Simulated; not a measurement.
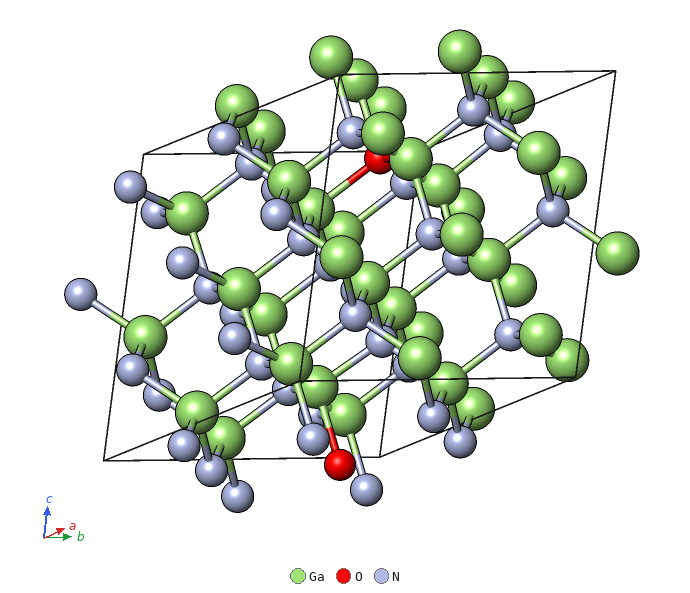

A ball-and-stick rendering, viewed from a general direction. The simulation cell is outlined; an atom on or near a face, edge or corner is repeated at each equivalent position. Bonds that leave the box are completed with the atoms at their other ends. Cell: a = 7.653 Å, b = 7.653 Å, c = 7.653 Å, α = 78.22°, β = 78.22°, γ = 78.22°.

Explain the picture.

The compound is Ga$_{18}$N$_{17}$O. It belongs to space group R3m (No. 160) and has a rhombohedral (trigonal R) lattice. One cell contains 18 Ga, 17 N, 1 O, 36 atoms in all. The O atoms are each bonded to four Ga in a tetrahedral arrangement at about 2.1 Å. Around each N lie four Ga in a tetrahedral arrangement at about 1.9 to 2.0 Å. With the bonds drawn, the coordination numbers are Ga 4. The bonds build a three-dimensional framework.

Provenance: a structure listed in the Materials Project, repeated into a supercell with a point defect put in. The atoms were relaxed in a fixed cell with DFT PBE, scalar-relativistic, plane waves, PAW.

Cost: the PBE relaxation behind this (36 atoms in its input) took 20 s of wall time on 8 threads of Arm Neoverse V1, with a peak memory of 1.2 GiB. Command: `dft run input.yaml --threads 8 --pin off --max-ram 16384MiB --backend cpu --events-out ev --progress --plain --runs-dir out`. The host was shared, and the program was a development build.
